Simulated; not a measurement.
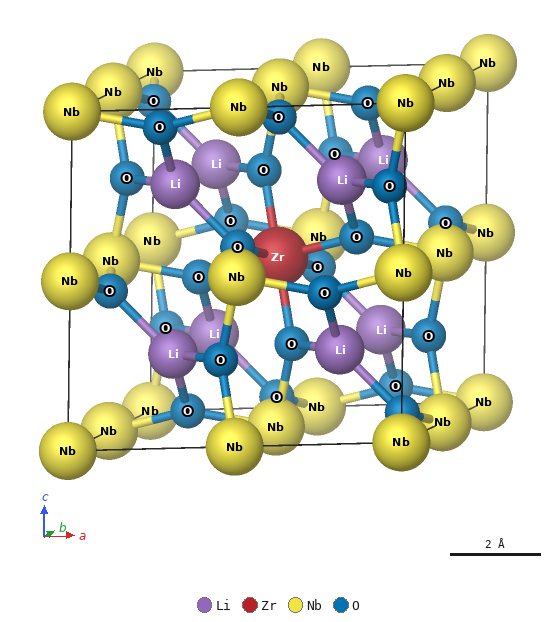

The starting structure (ball-and-stick view of the cell of the calculation, seen slightly off an axis). An atom can appear more than once, as a periodic image. Near neighbours in the periodic cell (some may lie outside the picture): Li has 3 O at 1.99 Å; Zr has 6 O at 2.00 Å; Nb has 6 O at 2.00 Å; O has 1 Li at 1.99 Å, 1 Nb at 2.00 Å and 1 Zr at 2.00 Å; O has 1 Li at 1.99 Å and 2 Nb at 2.00 Å.

## Run report: Li8ZrNb7O24, geometry relaxation (part 1 of 5)

The run: geometry relaxation of Li8ZrNb7O24 (defect cell, 40 atoms in the cell). Method and program: DFT PBE, scalar-relativistic, plane waves, PAW, spin-polarised.

The structure derives from a Materials Project entry. It belongs to a series of runs on one base structure; here: Zr on a Nb site (b), charge +0, atoms relaxed at the host's cell.

### The input
```yaml
crystal:
  lattice:
    - [-5.2230013818, -3.0155012537, 4.5982845444]
    - [5.2230013818, -3.0155012537, 4.5982845444]
    - [0.0, 6.0310025075, 4.5982845444]
  atoms:
    - { symbol: Li, position: [0.25, 0.25, 0.25] }
    - { symbol: Li, position: [0.75, 0.75, 0.25] }
    - { symbol: Li, position: [0.75, 0.25, 0.75] }
    - { symbol: Li, position: [0.25, 0.75, 0.75] }
    - { symbol: Li, position: [0.75, 0.75, 0.75] }
    - { symbol: Li, position: [0.25, 0.25, 0.75] }
    - { symbol: Li, position: [0.25, 0.75, 0.25] }
    - { symbol: Li, position: [0.75, 0.25, 0.25] }
    - { symbol: Zr, position: [0.5, 0.5, 0.5], spin: 0.143 }
    - { symbol: Nb, position: [0.0, 0.0, 0.5] }
    - { symbol: Nb, position: [0.0, 0.5, 0.0] }
    - { symbol: Nb, position: [0.5, 0.0, 0.0] }
    - { symbol: Nb, position: [0.0, 0.5, 0.5] }
    - { symbol: Nb, position: [0.5, 0.0, 0.5] }
    - { symbol: Nb, position: [0.5, 0.5, 0.0] }
    - { symbol: Nb, position: [0.0, 0.0, 0.0] }
    - { symbol: O, position: [0.5598147887, 0.4401852113, 0.25], spin: 0.143 }
    - { symbol: O, position: [0.0598147887, 0.9401852113, 0.25] }
    - { symbol: O, position: [0.0598147887, 0.4401852113, 0.75] }
    - { symbol: O, position: [0.5598147887, 0.9401852113, 0.75] }
    - { symbol: O, position: [0.4401852113, 0.25, 0.5598147887], spin: 0.143 }
    - { symbol: O, position: [0.9401852113, 0.75, 0.5598147887] }
    - { symbol: O, position: [0.9401852113, 0.25, 0.0598147887] }
    - { symbol: O, position: [0.4401852113, 0.75, 0.0598147887] }
    - { symbol: O, position: [0.4401852113, 0.5598147887, 0.75], spin: 0.143 }
    - { symbol: O, position: [0.9401852113, 0.0598147887, 0.75] }
    - { symbol: O, position: [0.9401852113, 0.5598147887, 0.25] }
    - { symbol: O, position: [0.4401852113, 0.0598147887, 0.25] }
    - { symbol: O, position: [0.75, 0.4401852113, 0.5598147887], spin: 0.143 }
    - { symbol: O, position: [0.25, 0.9401852113, 0.5598147887] }
    - { symbol: O, position: [0.25, 0.4401852113, 0.0598147887] }
    - { symbol: O, position: [0.75, 0.9401852113, 0.0598147887] }
    - { symbol: O, position: [0.5598147887, 0.75, 0.4401852113], spin: 0.143 }
    - { symbol: O, position: [0.0598147887, 0.25, 0.4401852113] }
    - { symbol: O, position: [0.0598147887, 0.75, 0.9401852113] }
    - { symbol: O, position: [0.5598147887, 0.25, 0.9401852113] }
    - { symbol: O, position: [0.25, 0.5598147887, 0.4401852113], spin: 0.143 }
    - { symbol: O, position: [0.75, 0.0598147887, 0.4401852113] }
    - { symbol: O, position: [0.75, 0.5598147887, 0.9401852113] }
    - { symbol: O, position: [0.25, 0.0598147887, 0.9401852113] }
  host:
    lattice:
      - [2.6115006909, 1.5077506269, 4.5982845444]
      - [-2.6115006909, 1.5077506269, 4.5982845444]
      - [0.0, -3.0155012537, 4.5982845444]
    atoms:
      - { symbol: Li, position: [0.25, 0.25, 0.25] }
      - { symbol: Li, position: [0.75, 0.75, 0.75] }
      - { symbol: Nb, position: [0.5, 0.5, 0.5] }
      - { symbol: Nb, position: [0.0, 0.0, 0.0] }
      - { symbol: O, position: [0.1303704225, 0.3696295775, 0.75] }
      - { symbol: O, position: [0.3696295775, 0.75, 0.1303704225] }
      - { symbol: O, position: [0.8696295775, 0.6303704225, 0.25] }
      - { symbol: O, position: [0.25, 0.8696295775, 0.6303704225] }
      - { symbol: O, position: [0.6303704225, 0.25, 0.8696295775] }
      - { symbol: O, position: [0.75, 0.1303704225, 0.3696295775] }
basis:
  ecutwfc: 420
  xc_grid: 2
kpoints:
  mp_grid: { grid: [2, 2, 2], shift: [0.5, 0.5, 0.5] }
hamiltonian:
  xc: pbe
scf:
  occupations: { method: gaussian, width: 0.01 }
output:
  forces: true
  stress: false
  eigenvalues: true
  populations: true
  charged_corrections: { defect_position: [0.5, 0.5, 0.5] }
  write_density: true
  write_potential: true
  elf: true
  volumetric_format: npy
magnetization:
  spin_polarized: true
relax:
  adjacent_minimum: "off"
  f_tol: 0.025
  max_steps: 45
```

Run as:
```bash
dft run input.yaml --threads 4 --pin off --max-ram 10240MiB --backend cpu --events-out ev --progress --plain --runs-dir out
```

### The program's output
```
Engine: dft, x86_64-unknown-linux-gnu
Pseudopotentials: kind: paw
Pseudopotential: Li, paw, valence charge 3, recommended cutoff 420 eV (normal), Li.paw
Pseudopotential: Zr, paw, valence charge 12, recommended cutoff 420 eV (normal), Zr.paw
Pseudopotential: Nb, paw, valence charge 13, recommended cutoff 420 eV (normal), Nb.paw
Pseudopotential: O, paw, valence charge 6, recommended cutoff 420 eV (normal), O.paw
Functional definition: PBE
  parameter kappa = 0.804
  parameter beta = 0.06672455060314922
  exchange = pbe_x(kappa = kappa, mu = beta*pi^2/3)
  correlation = pbe_c(beta = beta)
Crystal: 40 atoms, lattice volume = 434.537 Å³
Basis set: ecut = 420 eV, 8523 PW (Γ), exchange–correlation on 108×108×108 points (8 copies of the dense FFT grid, shifted against one another)
Bands: 177, of which v1, the nominal top of the filled ones, is band 136 counted from 1 (135 counted from 0)
Symmetry: 6 space group operations
Space group: R-3 (ITA 148), of the structure as read, at distance tolerance 7.6e-5 Å
Magnetic group: BNS 148.17 (UNI 1247), of the structure as read, at distance tolerance 7.6e-5 Å
k-points: 2 of 8
Non-local potential: Li, projectors of the file, l = 0: 3, l = 1: 2, l = 2: 1
Non-local potential: Zr, projectors of the file, l = 0: 3, l = 1: 2, l = 2: 2, l = 3: 2
Non-local potential: Nb, projectors of the file, l = 0: 3, l = 1: 2, l = 2: 2, l = 3: 1
Non-local potential: O, projectors of the file, l = 0: 2, l = 1: 2, l = 2: 1
PAW form: soft (Blöchl's): semilocal exchange-correlation on the pseudo side does not see the compensation charge
PAW one-centre angular grid: Li, 110 points (default); XC on 64 Gauss nodes
PAW one-centre angular grid: Zr, 590 points (default); XC on 64 Gauss nodes
PAW one-centre angular grid: Nb, 590 points (default); XC on 64 Gauss nodes
PAW one-centre angular grid: O, 110 points (default); XC on 64 Gauss nodes
Initial density: superposition of atomic densities (chi_scale 0.1, normalization cell, long waves kept (reshape's long-wave potential 0.04 eV rms))
Starting moments: Σ|m| = 1.001 μB on 7 of 40 sites
Initial wavefunctions: pseudopotential atomic-orbital guess
Functional: x = pbe(κ = 0.804, μ = 0.2195149727645171), c = pbe(β = 0.06672455060314922)
SCF iter   1: F=—  HF=-51339.298962 eV  |F-HF|=—  |Δ(HF+E_count)|=         —  Δρ=4.45e-2 (↑4.35e-2 ↓4.45e-2)  dr2=3.78e1  dr2_m=4.11e-2  M=1.000 μB ∫|m|=1.025 μB  β_m=0.30  ethr=3.10e-3  ⟨swp⟩=5.5  Hψ=2686  notcnv=0  defer=63
Mixer restart at iter 1: flushing history
preconditioner: auto → Resta (q_TF=auto, 2.522 Å⁻¹)  ε∞=5.0  [insulator: Δε(μ)=0.034 eV  Ē_g=12.356 eV  σ=0.010 eV  W_gap=0.67  n_scr=110 (ndim 8)  ℏωp=24.6 eV  f_vac=0.000  D(μ)=38.57/eV (n_scr^D=466)  ε∞_Penn≈5.0]
spin=Collinear: Resta preconditioning applied to the charge; magnetization (m = ρ↑ − ρ↓) channel mixes plain (no charge-response kernel on spin).
SCF iter   2: F=—  HF=-51338.691027 eV  |F-HF|=—  |Δ(HF+E_count)|=   6.08e-1  Δρ=2.36e-2 (↑2.29e-2 ↓2.36e-2)  dr2=8.31e0  dr2_m=2.06e-2  M=1.000 μB ∫|m|=1.046 μB  β_m=0.40  ethr=3.10e-3  ⟨swp⟩=2.0  Hψ=1164  notcnv=0  defer=140
SCF iter   3: F=—  HF=-51344.248748 eV  |F-HF|=—  |Δ(HF+E_count)|=    5.56e0  Δρ=1.36e-2 (↑1.24e-2 ↓1.36e-2)  dr2=2.19e0  dr2_m=1.06e-2  M=1.000 μB ∫|m|=1.108 μB  β_m=0.70  ethr=3.07e-3  ⟨swp⟩=2.0  Hψ=1006  notcnv=0  defer=140
SCF iter   4: F=—  HF=-51346.899124 eV  |F-HF|=—  |Δ(HF+E_count)|=    2.65e0  Δρ=4.68e-3 (↑4.68e-3 ↓4.22e-3)  dr2=2.25e-1  dr2_m=6.04e-4  M=1.000 μB ∫|m|=1.187 μB  β_m=0.77  ethr=8.08e-4  ⟨swp⟩=2.0  Hψ=1188  notcnv=0  defer=140
SCF iter   5: F=—  HF=-51346.981584 eV  |F-HF|=—  |Δ(HF+E_count)|=         —  Δρ=1.15e-3 (↑1.15e-3 ↓1.13e-3)  dr2=2.85e-2  dr2_m=1.91e-4  M=1.000 μB ∫|m|=1.199 μB  β_m=0.77  ethr=8.29e-5  ⟨swp⟩=2.0  Hψ=1128  notcnv=0  defer=140
Mixer restart at iter 5: flushing history
SCF iter   6: F=—  HF=-51346.980615 eV  |F-HF|=—  |Δ(HF+E_count)|=   9.70e-4  Δρ=1.13e-3 (↑8.29e-4 ↓1.13e-3)  dr2=1.21e-2  dr2_m=3.10e-4  M=1.000 μB ∫|m|=1.206 μB  β_m=0.75  ethr=1.05e-5  ⟨swp⟩=2.0  Hψ=1080  notcnv=0  defer=140
SCF iter   7: F=—  HF=-51346.985296 eV  |F-HF|=—  |Δ(HF+E_count)|=   4.68e-3  Δρ=5.71e-4 (↑5.08e-4 ↓5.71e-4)  dr2=4.32e-3  dr2_m=5.44e-5  M=1.000 μB ∫|m|=1.206 μB  β_m=0.72  ethr=4.46e-6  ⟨swp⟩=2.0  Hψ=1092  notcnv=0  defer=140
SCF iter   8: F=—  HF=-51346.985770 eV  |F-HF|=—  |Δ(HF+E_count)|=   4.73e-4  Δρ=2.50e-4 (↑2.50e-4 ↓2.37e-4)  dr2=7.35e-4  dr2_m=3.27e-5  M=1.000 μB ∫|m|=1.206 μB  β_m=0.65  ethr=1.59e-6  ⟨swp⟩=2.0  Hψ=1047  notcnv=0  defer=140
SCF iter   9: F=—  HF=-51346.985794 eV  |F-HF|=—  |Δ(HF+E_count)|=   2.47e-5  Δρ=8.41e-5 (↑8.41e-5 ↓7.04e-5)  dr2=8.16e-5  dr2_m=2.73e-6  M=1.000 μB ∫|m|=1.205 μB  β_m=0.82  ethr=2.71e-7  ⟨swp⟩=2.0  Hψ=1005  notcnv=0  defer=140
SCF iter  10: F=—  HF=-51346.985848 eV  |F-HF|=—  |Δ(HF+E_count)|=   5.42e-5  Δρ=5.67e-5 (↑4.76e-5 ↓5.67e-5)  dr2=4.32e-5  dr2_m=2.55e-7  M=1.000 μB ∫|m|=1.205 μB  β_m=0.65  ethr=3.01e-8  ⟨swp⟩=2.0  Hψ=1053  notcnv=0  defer=140
SCF iter  11: F=—  HF=-51346.985847 eV  |F-HF|=—  |Δ(HF+E_count)|=   1.62e-6  Δρ=2.28e-5 (↑1.04e-5 ↓2.28e-5)  dr2=4.94e-6  dr2_m=2.62e-7  M=1.000 μB ∫|m|=1.205 μB  β_m=0.83  ethr=5.77e-9  ⟨swp⟩=15.0  Hψ=5839  notcnv=0
SCF iter  12: F=-51346.985848 eV  HF=-51346.985848 eV  |F-HF|=2.58e-8  |Δ(HF+E_count)|=   8.18e-7  Δρ=1.69e-6 (↑1.66e-6 ↓1.69e-6)  dr2=6.48e-8  dr2_m=1.28e-9  M=1.000 μB ∫|m|=1.205 μB  ethr=1.82e-9  ⟨swp⟩=8.0  Hψ=3955  notcnv=0
SCF 1 converged in 12 iterations: F = -51346.985848 eV  dr2 = 6.48e-8
  greatest PAW one-centre occupation: 1.000 electrons in one spin orbital (limit 2), on the Li atom at site 7 (counted from 0), in its partial waves of l = 0
relax step   1: F+E_penalty+E_count = -51346.98584771 eV  Δ(F+E_penalty+E_count) = +0.000e0 eV  max|allowed force component| = 2.036e0 eV/Å  Δτ_max = 0.0000 Å  (12 SCF iters, dr2 threshold 1.56e-5 eV, accepted)
Initial density: handed on by an earlier stage of this run
Starting moments: Σ|m| = 1.001 μB on 7 of 40 sites; this step starts from the density that it was given
Initial wavefunctions: those handed on with the density
iter 1 solved again at ethr=7.27e-5 eV; its pass at ethr=3.10e-3 eV (dr2=1.97e-1 eV) is discarded
SCF iter   1: F=—  HF=-51347.552227 eV  |F-HF|=—  |Δ(HF+E_count)|=         —  Δρ=2.90e-3 (↑2.42e-3 ↓2.90e-3)  dr2=1.97e-1  dr2_m=5.10e-3  M=1.000 μB ∫|m|=1.198 μB  β_m=0.30  ethr=7.27e-5  ⟨swp⟩=1.2  Hψ=1929  notcnv=0  defer=140
preconditioner: auto → Kerker (q_TF=auto, 2.522 Å⁻¹)  [metal: Δε(μ)=0.007 eV  Ē_g=12.244 eV  σ=0.010 eV  W_gap=0.37  n_scr=110 (ndim 8)  ℏωp=25.0 eV  f_vac=0.010  D(μ)=82.33/eV (n_scr^D=1478)]
spin=Collinear: Kerker preconditioning applied to the charge; magnetization (m = ρ↑ − ρ↓) channel mixes plain (no charge-response kernel on spin).
SCF iter   2: F=—  HF=-51347.573941 eV  |F-HF|=—  |Δ(HF+E_count)|=   2.17e-2  Δρ=2.21e-3 (↑1.89e-3 ↓2.21e-3)  dr2=1.40e-1  dr2_m=2.78e-3  M=1.000 μB ∫|m|=1.200 μB  β_m=0.61  ethr=7.27e-5  ⟨swp⟩=1.0  Hψ=708  notcnv=0  defer=140
SCF iter   3: F=—  HF=-51347.563628 eV  |F-HF|=—  |Δ(HF+E_count)|=   1.03e-2  Δρ=5.73e-4 (↑4.56e-4 ↓5.73e-4)  dr2=1.00e-2  dr2_m=8.49e-5  M=1.000 μB ∫|m|=1.211 μB  β_m=0.73  ethr=5.16e-5  ⟨swp⟩=2.0  Hψ=1248  notcnv=0  defer=140
SCF iter   4: F=—  HF=-51347.567100 eV  |F-HF|=—  |Δ(HF+E_count)|=   3.47e-3  Δρ=4.44e-4 (↑3.97e-4 ↓4.44e-4)  dr2=4.04e-3  dr2_m=2.69e-5  M=1.000 μB ∫|m|=1.214 μB  β_m=0.66  ethr=3.70e-6  ⟨swp⟩=2.0  Hψ=1012  notcnv=0  defer=140
SCF iter   5: F=—  HF=-51347.567150 eV  |F-HF|=—  |Δ(HF+E_count)|=   4.93e-5  Δρ=1.95e-4 (↑1.26e-4 ↓1.95e-4)  dr2=6.68e-4  dr2_m=4.65e-5  M=1.000 μB ∫|m|=1.215 μB  β_m=0.83  ethr=1.49e-6  ⟨swp⟩=2.0  Hψ=982  notcnv=0  defer=140
SCF iter   6: F=—  HF=-51347.567115 eV  |F-HF|=—  |Δ(HF+E_count)|=   3.48e-5  Δρ=7.97e-5 (↑6.98e-5 ↓7.97e-5)  dr2=1.44e-4  dr2_m=2.87e-6  M=1.000 μB ∫|m|=1.217 μB  β_m=0.91  ethr=2.46e-7  ⟨swp⟩=2.2  Hψ=1080  notcnv=0  defer=140
SCF iter   7: F=—  HF=-51347.567141 eV  |F-HF|=—  |Δ(HF+E_count)|=   2.60e-5  Δρ=1.04e-4 (↑7.52e-5 ↓1.04e-4)  dr2=1.24e-4  dr2_m=2.26e-6  M=1.000 μB ∫|m|=1.218 μB  β_m=0.72  ethr=5.31e-8  ⟨swp⟩=2.0  Hψ=1088  notcnv=0  defer=140
SCF iter   8: F=-51347.567120 eV  HF=-51347.567121 eV  |F-HF|=8.96e-7  |Δ(HF+E_count)|=   1.98e-5  Δρ=1.67e-5 (↑1.67e-5 ↓1.65e-5)  dr2=6.77e-6  dr2_m=9.87e-8  M=1.000 μB ∫|m|=1.219 μB  ethr=3.69e-8  ⟨swp⟩=15.2  Hψ=5541  notcnv=0
SCF 2 converged in 8 iterations: F = -51347.567120 eV  dr2 = 6.77e-6
[... from here on the iterations of each SCF are left out, up to the last one ...]
relax step   2: F+E_penalty+E_count = -51347.56712017 eV  Δ(F+E_penalty+E_count) = -5.813e-1 eV  max|allowed force component| = 1.780e-1 eV/Å  Δτ_max = 0.0839 Å  (8 SCF iters, dr2 threshold 1.00e-4 eV, accepted)
[... from here on the SCF iterations and repeated set-up lines of each step are left out, up to the last step ...]
SCF 3 converged in 9 iterations: F = -51347.596493 eV  dr2 = 1.47e-7
relax step   3: F+E_penalty+E_count = -51347.59649259 eV  Δ(F+E_penalty+E_count) = -2.937e-2 eV  max|allowed force component| = 6.296e-2 eV/Å  Δτ_max = 0.0248 Å  (9 SCF iters, dr2 threshold 1.98e-6 eV, accepted)
SCF 4 converged in 11 iterations: F = -51347.595607 eV  dr2 = 3.95e-9
relax step   4: F+E_penalty+E_count = -51347.59560749 eV  Δ(F+E_penalty+E_count) = +8.851e-4 eV  max|allowed force component| = 9.153e-2 eV/Å  Δτ_max = 0.0315 Å  (11 SCF iters, rejected (line search))
SCF 5 converged in 10 iterations: F = -51347.602759 eV  dr2 = 9.38e-9
relax step   5: F+E_penalty+E_count = -51347.60275901 eV  Δ(F+E_penalty+E_count) = -6.266e-3 eV  max|allowed force component| = 3.329e-2 eV/Å  Δτ_max = 0.0153 Å  (10 SCF iters, accepted)
SCF 6 converged in 11 iterations: F = -51347.604732 eV  dr2 = 7.52e-10
relax step   6: F+E_penalty+E_count = -51347.60473164 eV  Δ(F+E_penalty+E_count) = -1.973e-3 eV  max|allowed force component| = 3.640e-2 eV/Å  Δτ_max = 0.0278 Å  (11 SCF iters, accepted)
SCF 7 converged in 13 iterations: F = -51347.616393 eV  dr2 = 1.51e-9
relax step   7: F+E_penalty+E_count = -51347.61639279 eV  Δ(F+E_penalty+E_count) = -1.166e-2 eV  max|allowed force component| = 4.821e-2 eV/Å  Δτ_max = 0.1434 Å  (13 SCF iters, accepted)
SCF 8 converged in 11 iterations: F = -51347.623202 eV  dr2 = 1.41e-7
relax step   8: F+E_penalty+E_count = -51347.62320184 eV  Δ(F+E_penalty+E_count) = -6.809e-3 eV  max|allowed force component| = 9.061e-2 eV/Å  Δτ_max = 0.1965 Å  (11 SCF iters, dr2 threshold 2.32e-6 eV, accepted)
SCF 9 converged in 8 iterations: F = -51347.632725 eV  dr2 = 9.25e-7
relax step   9: F+E_penalty+E_count = -51347.63272451 eV  Δ(F+E_penalty+E_count) = -9.523e-3 eV  max|allowed force component| = 4.323e-2 eV/Å  Δτ_max = 0.0328 Å  (8 SCF iters, dr2 threshold 8.21e-6 eV, accepted)
SCF 10 converged in 9 iterations: F = -51347.635878 eV  dr2 = 5.32e-8
relax step  10: F+E_penalty+E_count = -51347.63587784 eV  Δ(F+E_penalty+E_count) = -3.153e-3 eV  max|allowed force component| = 1.407e-2 eV/Å  Δτ_max = 0.0275 Å  (9 SCF iters, accepted)
SCF 11 converged in 11 iterations: F = -51347.636788 eV  dr2 = 2.27e-10
relax step  11: F+E_penalty+E_count = -51347.63678789 eV  Δ(F+E_penalty+E_count) = -9.101e-4 eV  max|allowed force component| = 1.005e-2 eV/Å  Δτ_max = 0.0145 Å  (11 SCF iters, accepted)
SCF 12 converged in 13 iterations: F = -51347.645301 eV  dr2 = 3.41e-9
relax step  12: F+E_penalty+E_count = -51347.64530086 eV  Δ(F+E_penalty+E_count) = -8.513e-3 eV  max|allowed force component| = 1.007e-1 eV/Å  Δτ_max = 0.1500 Å  (13 SCF iters, accepted)
SCF 13 converged in 11 iterations: F = -51347.635563 eV  dr2 = 1.89e-7
relax step  13: F+E_penalty+E_count = -51347.63556340 eV  Δ(F+E_penalty+E_count) = +9.737e-3 eV  max|allowed force component| = 1.629e-1 eV/Å  Δτ_max = 0.1907 Å  (11 SCF iters, dr2 threshold 5.17e-6 eV, rejected (line search))
SCF 14 converged in 11 iterations: F = -51347.664058 eV  dr2 = 6.56e-8
relax step  14: F+E_penalty+E_count = -51347.66405784 eV  Δ(F+E_penalty+E_count) = -1.876e-2 eV  max|allowed force component| = 1.039e-1 eV/Å  Δτ_max = 0.0938 Å  (11 SCF iters, accepted)
SCF 15 converged in 8 iterations: F = -51347.677161 eV  dr2 = 6.46e-7
relax step  15: F+E_penalty+E_count = -51347.67716059 eV  Δ(F+E_penalty+E_count) = -1.310e-2 eV  max|allowed force component| = 3.654e-2 eV/Å  Δτ_max = 0.0438 Å  (8 SCF iters, dr2 threshold 1.08e-5 eV, accepted)
```

The PBE relaxation behind this (40 atoms in its input) took 2.5 min (wall time) on 4 threads of virtual AMD Turin (Zen 5), with a peak memory of 1.8 GiB. The machine was shared, and the program was a development build.
